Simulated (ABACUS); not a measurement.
**Electronic-structure run of La**

- system: La (1 atom in the cell)
- method: Kohn-Sham DFT of a periodic cell, r2SCAN, SG15 ONCV 1.2 PBE, no spin polarisation (ABACUS 3.10.1)

The structure derives from a Materials Project entry. It belongs to a series of runs on one base structure; here: bands on the converged density.

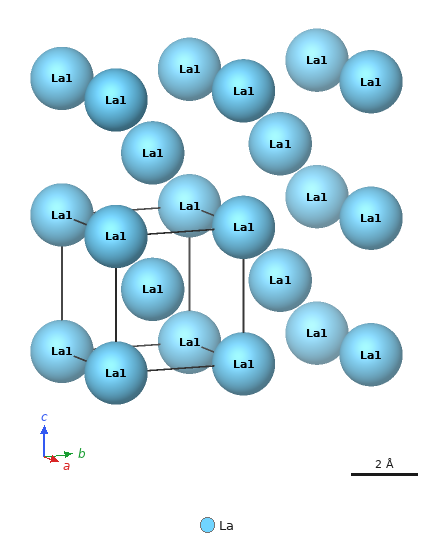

Figure 1. The structure (spheres-only view of the cell 2 times as large as that of the calculation, set on its symmetry axes, repeated 1 × 2 × 2, seen slightly off an axis; atoms are numbered from 1 in the order of the input).

Summary

| quantity | value |
| --- | --- |
| outcome | converged |
| space group (tolerance 0.01 Å) | Im-3m (229) |
| electrons treated | 11 |
| Fermi energy of the self-consistent step | 10.822 eV |
| hardware | 4 threads of Intel Xeon (Sapphire Rapids), 16 GiB of memory available, shared host |
| wall time | 1.1 s (CPU time 4.2 s) |
| peak memory | 0.4 GiB |

Points of doubt noted for this run: home made orbitals.

The input
```
INPUT_PARAMETERS
suffix              La
calculation         nscf
basis_type          lcao
pseudo_dir          ./
orbital_dir         ./
symmetry            -1
dft_functional      MGGA_X_R2SCAN+MGGA_C_R2SCAN
ecutwfc             111.0
pseudo_rcut         10
nspin               1
nbands              16
ks_solver           genelpa
smearing_method     fd
smearing_sigma      0.00367493
scf_thr             1e-07
scf_nmax            100
mixing_type         broyden
mixing_beta         0.7
mixing_tau          1
init_chg            file
out_band            1
```

File STRU
```
ATOMIC_SPECIES
La 138.9055 La_ONCV_PBE-1.2.upf

NUMERICAL_ORBITAL
La_confined-atom_8au_3s2p2d1f.orb

LATTICE_CONSTANT
1.8897261246

LATTICE_VECTORS
2.1238310710 2.1238310710 2.1238310710
-2.1238310710 2.1238310710 2.1238310710
-2.1238310710 -2.1238310710 2.1238310710

ATOMIC_POSITIONS
Direct

La
0.0
1
0.0000000000 0.0000000000 0.0000000000 1 1 1
```

File KPT
```
K_POINTS
8
Line
0.00000000 0.00000000 0.00000000 10 // G
-0.50000000 -0.50000000 -0.50000000 10 // H
0.00000000 0.00000000 -0.50000000 10 // N
0.00000000 0.00000000 0.00000000 10 // G
-0.25000000 0.25000000 -0.25000000 10 // P
-0.50000000 -0.50000000 -0.50000000 1 // H
-0.25000000 0.25000000 -0.25000000 10 // P
0.00000000 0.00000000 -0.50000000 1 // N
```

Command:
```bash
OMP_NUM_THREADS=1 mpirun -np 4 abacus > log
```

Output
```
ABACUS v3.10.1

               Atomic-orbital Based Ab-initio Computation at UStc

 ------------------------------------------------------------------------------------

 READING GENERAL INFORMATION
                           global_out_dir = OUT.La/
                           global_in_card = INPUT
                               pseudo_dir = ./
                              orbital_dir = ./
                                    DSIZE = 4
                                    GSIZE = 1

 READING UNITCELL INFORMATION
                                    ntype = 1
                  lattice constant (Bohr) = 1.88973
              lattice constant (Angstrom) = 1

 READING ATOM TYPE 1
                               atom label = La
                      L=0, number of zeta = 3
                      L=1, number of zeta = 2
                      L=2, number of zeta = 2
                      L=3, number of zeta = 1
             number of atom for this type = 1

                        TOTAL ATOM NUMBER = 1
DIRECT COORDINATES
    atom                   x                   y                   z     mag                  vx                  vy                  vz
taud_La1            0.0000000000        0.0000000000        0.0000000000  0.0000        0.0000000000        0.0000000000        0.0000000000

                          Volume (Bohr^3) = 258.593
                             Volume (A^3) = 38.3195

 Lattice vectors: (Cartesian coordinate: in unit of a_0)
             +2.12383            +2.12383            +2.12383
             -2.12383            +2.12383            +2.12383
             -2.12383            -2.12383            +2.12383
 Reciprocal vectors: (Cartesian coordinate: in unit of 2 pi/a_0)
            +0.235424                  -0           +0.235424
            -0.235424           +0.235424                  -0
                   +0           -0.235424           +0.235424
 The esolver type has been set to : ksdft_lcao

                PAO radial cut off (Bohr) = 10

 Read in pseudopotential file is La_ONCV_PBE-1.2.upf
                     pseudopotential type = NC
          exchange-correlation functional = PBE
                 nonlocal core correction = 0
                        valence electrons = 11
                                     lmax = 3
                           number of zeta = 0
                     number of projectors = 8
                           L of projector = 0
                           L of projector = 0
                           L of projector = 1
                           L of projector = 1
                           L of projector = 2
                           L of projector = 2
                           L of projector = 3
                           L of projector = 3
 XC functional updated to : MGGA_X_R2SCAN+MGGA_C_R2SCAN
          exchange-correlation functional = MGGA_X_R2SCAN+MGGA_C_R2SCAN
     initial pseudo atomic orbital number = 0

 SETUP THE ELECTRONS NUMBER
            electron number of element La = 11
      total electron number of element La = 11
            AUTOSET number of electrons:  = 11
                           occupied bands = 6
                                   NLOCAL = 26
                                   NBANDS = 16
                                   NBANDS = 16
                                   NLOCAL = 26

%%%%%%%%%%%%%%%%%%%%%%%%%%%%%%%%%%%%%%%%%%%%%%%%%%%%%%%%%%%%%%%%%%%%%%%%%%%%%%%%%%%%%%%%%%%%%%%%%%%%%%%%%%
 Warning: the number of valence electrons in pseudopotential > 3 for La: [Xe] 5d1 6s2
 Pseudopotentials with additional electrons can yield (more) accurate outcomes, but may be less efficient.
 If you're confident that your chosen pseudopotential is appropriate, you can safely ignore this warning.
%%%%%%%%%%%%%%%%%%%%%%%%%%%%%%%%%%%%%%%%%%%%%%%%%%%%%%%%%%%%%%%%%%%%%%%%%%%%%%%%%%%%%%%%%%%%%%%%%%%%%%%%%%

 SETUP THE PLANE WAVE BASIS
 energy cutoff for charge/potential (unit:Ry) = 444
            fft grid for charge/potential = [ 48, 48, 48 ]
                        fft grid division = [ 4, 4, 4 ]
        big fft grid for charge/potential = [ 12, 12, 12 ]
                                     nbxx = 432
                                     nrxx = 27648

 SETUP PLANE WAVES FOR CHARGE/POTENTIAL
                    number of plane waves = 40827
                         number of sticks = 1605

 PARALLEL PW FOR CHARGE/POTENTIAL
     PROC   COLUMNS(POT)             PW
        1            401          10206
        2            401          10206
        3            401          10206
        4            402          10209
 --------------- sum -------------------
        4           1605          40827
                            number of |g| = 330
                                  max |g| = 40.1272
                                  min |g| = 0.110849

----------- Double Check Mixing Parameters Begin ------------
mixing_type: broyden
mixing_beta: 0.7
mixing_gg0: 1
mixing_gg0_min: 0.1
mixing_ndim: 8
----------- Double Check Mixing Parameters End ------------

 SETUP K-POINTS
                                    nspin = 1
                                   nkstot = 62
K-POINTS DIRECT COORDINATES
 KPOINTS    DIRECT_X    DIRECT_Y    DIRECT_Z  WEIGHT
       1  0.00000000  0.00000000  0.00000000  1.0000
       2 -0.05000000 -0.05000000 -0.05000000  1.0000
       3 -0.10000000 -0.10000000 -0.10000000  1.0000
       4 -0.15000000 -0.15000000 -0.15000000  1.0000
       5 -0.20000000 -0.20000000 -0.20000000  1.0000
       6 -0.25000000 -0.25000000 -0.25000000  1.0000
       7 -0.30000000 -0.30000000 -0.30000000  1.0000
       8 -0.35000000 -0.35000000 -0.35000000  1.0000
       9 -0.40000000 -0.40000000 -0.40000000  1.0000
      10 -0.45000000 -0.45000000 -0.45000000  1.0000
      11 -0.50000000 -0.50000000 -0.50000000  1.0000
      12 -0.45000000 -0.45000000 -0.50000000  1.0000
      13 -0.40000000 -0.40000000 -0.50000000  1.0000
      14 -0.35000000 -0.35000000 -0.50000000  1.0000
      15 -0.30000000 -0.30000000 -0.50000000  1.0000
      16 -0.25000000 -0.25000000 -0.50000000  1.0000
      17 -0.20000000 -0.20000000 -0.50000000  1.0000
      18 -0.15000000 -0.15000000 -0.50000000  1.0000
      19 -0.10000000 -0.10000000 -0.50000000  1.0000
      20 -0.05000000 -0.05000000 -0.50000000  1.0000
      21  0.00000000  0.00000000 -0.50000000  1.0000
      22  0.00000000  0.00000000 -0.45000000  1.0000
      23  0.00000000  0.00000000 -0.40000000  1.0000
      24  0.00000000  0.00000000 -0.35000000  1.0000
      25  0.00000000  0.00000000 -0.30000000  1.0000
      26  0.00000000  0.00000000 -0.25000000  1.0000
      27  0.00000000  0.00000000 -0.20000000  1.0000
      28  0.00000000  0.00000000 -0.15000000  1.0000
      29  0.00000000  0.00000000 -0.10000000  1.0000
      30  0.00000000  0.00000000 -0.05000000  1.0000
[... 32 further k points ...]

           k-point number in this process = 62
       minimum distributed K point number = 62

[... K-POINTS CARTESIAN COORDINATES: 62 rows ...]

[... K-POINTS DIRECT COORDINATES: 62 rows ...]

 SETUP PLANE WAVES FOR WAVE FUNCTIONS
     energy cutoff for wavefunc (unit:Ry) = 111
              fft grid for wave functions = [ 48, 48, 48 ]
                    number of plane waves = 6363
                         number of sticks = 467

 PARALLEL PW FOR WAVE FUNCTIONS
     PROC   COLUMNS(POT)             PW
        1            117           1592
        2            116           1590
        3            117           1590
        4            117           1591
 --------------- sum -------------------
        4            467           6363

 SET NONLOCAL PSEUDOPOTENTIAL PROJECTORS
 max number of nonlocal projetors among all species is 8

 -------------------------------------------
 NONSELF-CONSISTENT
 -------------------------------------------

 SETUP SEARCHING RADIUS FOR PROGRAM TO SEARCH ADJACENT ATOMS
                  longest orb rcut (Bohr) = 8
   longest nonlocal projector rcut (Bohr) = 2.98
                     search radius (Bohr) = 22
              searching radius is (Bohr)) = 22
         searching radius unit is (Bohr)) = 1.89
                         PeriodicBoundary = 1
                        Radius(unit:lat0) = 11.6
                                   glayer = [ 5, 5, 5 ]
                             glayer_minus = [ 4, 4, 4 ]

Find the coordinate range of the input atom(unit:lat0).
                                  min_tau = [ -25.5, -25.5, -25.5 ]
                                  max_tau = [ 25.5, 25.5, 25.5 ]
                                BoxNumber = [ 9, 9, 9 ]

 SETUP EXTENDED REAL SPACE GRID FOR GRID INTEGRATION
                          real space grid = [ 48, 48, 48 ]
                 big cell numbers in grid = [ 12, 12, 12 ]
             meshcell numbers in big cell = [ 4, 4, 4 ]
                        extended fft grid = [ 17, 17, 17 ]
                dimension of extened grid = [ 47, 47, 47 ]
                            UnitCellTotal = 125
              Atom number in sub-FFT-grid = 1
    Local orbitals number in sub-FFT-grid = 26
                                ParaV.nnr = 10985
                                 init_chg = file
 try to read charge from file
 Read in the charge density: OUT.La//La-CHARGE-DENSITY.restart
 try to read kinetic energy density from file
 Read in the kinetic energy density: OUT.La//La-TAU-DENSITY.restart

 LCAO ALGORITHM --------------- ION=   1  ELEC=   1--------------------------------
[... levels at 62 k points of this process ...]

 Density error is 0.00000000000
----------------------------------------------------------
     Energy           Rydberg                 eV
----------------------------------------------------------
 E_KohnSham     -63.9542132191       -870.1417108870
 E_KS(sigma->0) -63.9535500699       -870.1326882795
 E_Harris       -63.9542132191       -870.1417108870
 E_band         -4.3132712110        -58.6850654885
 E_one_elec     -8.3138013100        -113.1150698554
 E_Hartree      7.8203457890         106.4012630605
 E_xc           -8.6006124975        -117.0173362557
 E_Ewald        -54.8588189023       -746.3925226213
 E_entropy(-TS) -0.0013262984        -0.0180452151
 E_descf        0.0000000000         0.0000000000
 E_exx          0.0000000000         0.0000000000
 E_Fermi        0.7987070857         10.8669673980
----------------------------------------------------------

 charge density convergence is achieved
 final etot is -870.14171089 eV
 EFERMI = 10.866967398 eV

 STATE ENERGY(eV) AND OCCUPATIONS    NSPIN == 1
 1/62 kpoint (Cartesian) = 0.0000 0.0000 0.0000 (1279 pws)
       1       -23.8088      0.0322581
       2       -6.11830      0.0322581
       3       -6.11830      0.0322581
       4       -6.11830      0.0322581
       5        7.26797      0.0322581
       6        12.4021    1.49428e-15
       7        12.4021    1.49428e-15
       8        12.4021    1.49428e-15
       9        14.4980    9.32660e-34
      10        14.4980    9.32660e-34
      11        15.6556    8.22352e-44
      12        15.6556    8.22352e-44
      13        15.6556    8.22352e-44
      14        16.6002    5.13468e-52
      15        16.6002    5.13468e-52
      16        16.6002    5.13468e-52

 2/62 kpoint (Cartesian) = 0.0000 0.0000 -0.023542 (1287 pws)
       1       -23.7998      0.0322581
       2       -6.16973      0.0322581
       3       -6.13853      0.0322581
       4       -6.13853      0.0322581
       5        7.43013      0.0322581
       6        12.3569    3.69215e-15
       7        12.3569    3.69215e-15
       8        12.4607    4.62788e-16
       9        14.0212    1.29247e-29
      10        14.5965    1.30166e-34
      11        15.6700    6.16507e-44
      12        15.6700    6.16507e-44
      13        15.8644    1.26332e-45
      14        16.5660    1.01801e-51
      15        16.6066    4.51249e-52
      16        16.6066    4.51249e-52

 3/62 kpoint (Cartesian) = 0.0000 0.0000 -0.047085 (1286 pws)
       1       -23.7738      0.0322581
       2       -6.30784      0.0322581
       3       -6.19746      0.0322581
       4       -6.19746      0.0322581
       5        7.88391      0.0322581
       6        12.2562    2.76725e-14
       7        12.2562    2.76725e-14
       8        12.6331    1.47431e-17
       9        13.1186    8.92839e-22
      10        14.8829    4.23624e-37
      11        15.8034    4.27884e-45
      12        15.8034    4.27884e-45
      13        16.1504    4.14318e-48
      14        16.4480    1.07740e-50
      15        16.6256    3.08878e-52
      16        16.6256    3.08878e-52

 4/62 kpoint (Cartesian) = 0.0000 0.0000 -0.070627 (1289 pws)
       1       -23.7343      0.0322581
       2       -6.49284      0.0322581
       3       -6.28993      0.0322581
       4       -6.28993      0.0322581
       5        8.54366      0.0322581
       6        12.1826    1.20509e-13
       7        12.2032    7.98914e-14
       8        12.2032    7.98914e-14
       9        12.9091    5.90388e-20
      10        15.3279    5.77152e-41
      11        16.0235    5.23999e-47
      12        16.0235    5.23999e-47
      13        16.2202    1.02577e-48
      14        16.3642    5.75775e-50
      15        16.6560    1.68190e-52
      16        16.6560    1.68190e-52

 5/62 kpoint (Cartesian) = 0.0000 0.0000 -0.094169 (1287 pws)
       1       -23.6862      0.0322581
       2       -6.67933      0.0322581
       3       -6.40745      0.0322581
       4       -6.40745      0.0322581
       5        9.28577      0.0322581
       6        11.3158    4.07738e-06
       7        12.2877    1.47297e-14
       8        12.2877    1.47297e-14
       9        13.2734    4.03887e-23
      10        15.5989    2.55491e-43
      11        16.1339    5.76359e-48
      12        16.2351    7.61314e-49
      13        16.2351    7.61314e-49
      14        16.5069    3.31887e-51
      15        16.6969    7.41481e-53
      16        16.6969    7.41481e-53

 6/62 kpoint (Cartesian) = 0.0000 0.0000 -0.11771 (1279 pws)
       1       -23.6352      0.0322581
       2       -6.83167      0.0322581
       3       -6.53871      0.0322581
       4       -6.53871      0.0322581
       5        9.89219      0.0322581
       6        10.5502      0.0322009
       7        12.5558    6.90956e-17
       8        12.5558    6.90956e-17
       9        13.7069    6.93542e-27
      10        15.0930    6.33860e-39
      11        16.3941    3.16521e-50
      12        16.3941    3.16521e-50
      13        16.5961    5.57433e-52
      14        16.6290    2.88668e-52
      15        16.7472    2.71638e-53
      16        16.7472    2.71638e-53

[... levels at 56 further k points ...]

 --------------------------------------------
 !FINAL_ETOT_IS -870.1417108870104 eV
 --------------------------------------------

 Output bands in file: OUT.La/BANDS_1.dat
```
